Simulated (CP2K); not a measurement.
# Cu2S: 6 runs along one coordinate

System: Cu2S (3 atoms in the cell).
Method: Kohn-Sham DFT of a periodic cell, PBE, GTH-PBE with UZH-TZVP basis, no spin polarisation (CP2K 2026.2).

The 6 runs differ only in the geometry, by an even scaling of the cell at fixed fractional positions. The structure derives from a Materials Project entry.

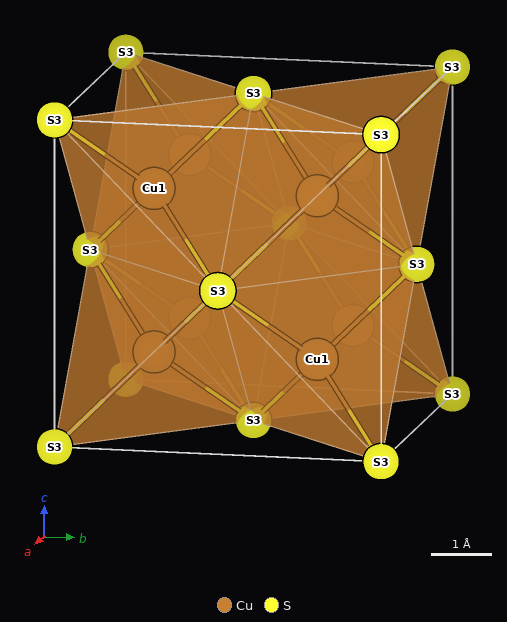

Figure 1. The structure of run 4 (polyhedral view of the cell 4 times as large as that of the calculation, set on its symmetry axes, seen slightly off an axis; polyhedra are completed across the faces of the cell; atoms are numbered from 1 in the order of the input).

### Input of run 4
```
&GLOBAL
  PROJECT cu2s_eos
  RUN_TYPE ENERGY_FORCE
  PRINT_LEVEL LOW
&END GLOBAL
&FORCE_EVAL
  METHOD QS
  STRESS_TENSOR ANALYTICAL
  &DFT
    BASIS_SET_FILE_NAME BASIS_MOLOPT_UZH
    POTENTIAL_FILE_NAME POTENTIAL_UZH
    WFN_RESTART_FILE_NAME previous-RESTART.kp
    &MGRID
      CUTOFF 450
      REL_CUTOFF 60
      NGRIDS 4
    &END MGRID
    &QS
      METHOD GPW
      EPS_DEFAULT 1.0E-10
    &END QS
    &KPOINTS
      SCHEME MONKHORST-PACK 8 8 8
      GAMMA_CENTERED T
      SYMMETRY T
      SYMMETRY_BACKEND SPGLIB
    &END KPOINTS
    &SCF
      SCF_GUESS RESTART
      EPS_SCF 1.0E-6
      MAX_SCF 100
      ADDED_MOS 18
      CHOLESKY OFF
      EPS_EIGVAL 1.0E-7
      &DIAGONALIZATION ON
        ALGORITHM STANDARD
      &END DIAGONALIZATION
      &MIXING ON
        METHOD BROYDEN_MIXING
        ALPHA 0.4
        BETA 1.5
        NBUFFER 8
      &END MIXING
      &SMEAR ON
        METHOD FERMI_DIRAC
        ELECTRONIC_TEMPERATURE [K] 580.226
      &END SMEAR
    &END SCF
    &XC
      &XC_FUNCTIONAL
        &GGA_X_PBE
        &END GGA_X_PBE
        &GGA_C_PBE
        &END GGA_C_PBE
      &END XC_FUNCTIONAL
    &END XC
    &PRINT
      &KPOINTS ON
      &END KPOINTS
      &MULLIKEN ON
      &END MULLIKEN
      &MO ON
        ENERGIES T
        OCCUPATION_NUMBERS T
        &EACH
          QS_SCF 0
        &END EACH
        ADD_LAST NUMERIC
      &END MO
    &END PRINT
  &END DFT
  &SUBSYS
    &CELL
      ABC 3.9525371298 3.9525371298 3.9525371298
      ALPHA_BETA_GAMMA 60.0000000006 60.0000000001 59.9999999999
      PERIODIC XYZ
    &END CELL
    &COORD
      SCALED
      Cu  0.2500000000 0.2500000000 0.2500000000
      Cu  0.7500000000 0.7500000000 0.7500000000
      S   0.0000000000 0.0000000000 0.0000000000
    &END COORD
    &KIND Cu
      BASIS_SET TZVP-MOLOPT-PBE-GTH-q11
      POTENTIAL GTH-PBE-q11
    &END KIND
    &KIND S
      BASIS_SET TZVP-MOLOPT-PBE-GTH-q6
      POTENTIAL GTH-PBE-q6
    &END KIND
    &PRINT
      &ATOMIC_COORDINATES ON
      &END ATOMIC_COORDINATES
      &CELL ON
      &END CELL
      &SYMMETRY ON
      &END SYMMETRY
    &END PRINT
  &END SUBSYS
  &PRINT
    &FORCES ON
    &END FORCES
    &STRESS_TENSOR ON
    &END STRESS_TENSOR
  &END PRINT
&END FORCE_EVAL
```

Command:
```bash
OMP_NUM_THREADS=1 cp2k.psmp -i cu2s_eos.inp -o cu2s_eos.out
```

Lattice vectors (Å) and fractional positions of run 4:
```
   3.952537    0.000000    0.000000
   1.976269    3.422998    0.000000
   1.976269    1.140999    3.227233
Cu  0.250000  0.250000  0.250000
Cu  0.750000  0.750000  0.750000
S   0.000000  0.000000  0.000000
```

Run 5 has the same physical settings and fractional positions; its lattice vectors (Å) are:
```
   3.978204    0.000000    0.000000
   1.989102    3.445225    0.000000
   1.989102    1.148408    3.248190
```

### Results, with one run withheld

```tsv
run	volume per atom (Å³)	free energy per atom, from the lowest run given (meV)	pressure (GPa)
1	13.413	32.46	9.89
2	13.698	17.50	6.96
3	13.984	7.45	4.36
4	14.554	0.00	−0.01
5	14.840	?	?
6	15.125	6.41	−3.46
```

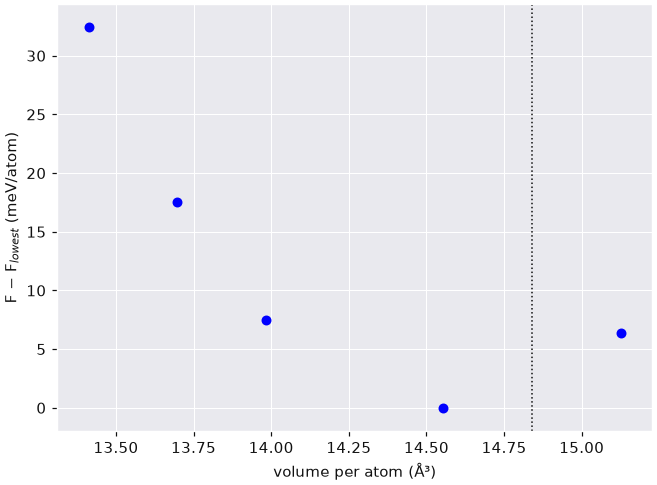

Figure 2. Free energy per atom of the runs given; the dotted line marks run 5.

What should run 5 give?

A cubic polynomial in V^(−2/3) (the Birch–Murnaghan form), fitted to the 5 runs given, misses them by at most 0.01 meV per atom. With x = V^(−2/3) − 0.17107 Å⁻², it reads F = 3.9698 + 2409.8 x + 3.6958e+05 x² + 1.0958e+06 x³ (meV per atom). At run 5 it gives 1.68 meV per atom, and the run itself gives 1.67. The slope of the fit gives a pressure −dF/dV of −1.83 GPa there, and the run prints −1.83 GPa. The fit has its minimum at 14.553 Å³ per atom, where V d²F/dV² gives 98.8 GPa: the bulk modulus at this level, since symmetry fixes the shape and the positions.

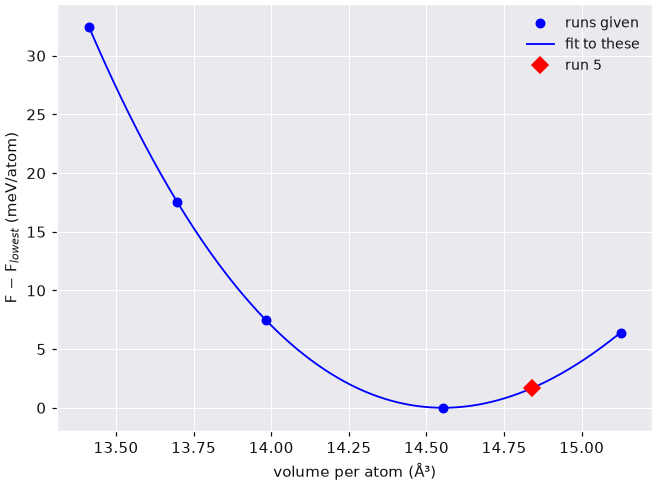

Figure 3. The fit and the withheld run.

### Some lines of the output (run 5)
```
[...]
 CELL| Volume [angstrom^3]:                                            44.519066
 CELL_REF| Volume [angstrom^3]:                                        44.519066
                        Smear method:                                FERMI_DIRAC
  Step     Update method      Time    Convergence         Total energy    Change
  Fermi energy:                                                 0.23234120066688
  Total energy:                                              -105.80037548179338
  Total energy (extrapolated to T->0):                       -105.80033989530246
 MO| E(Fermi):            0.232341 a.u.          6.322326 eV
```

Cost: 6 timed runs behind this (PBE single point; inputs of 3 atoms) took 96 s to 1.9 min of wall time each (median 1.7 min), on one thread of Intel Xeon 6975P-C (Granite Rapids). The hosts were shared, so the times are rough.
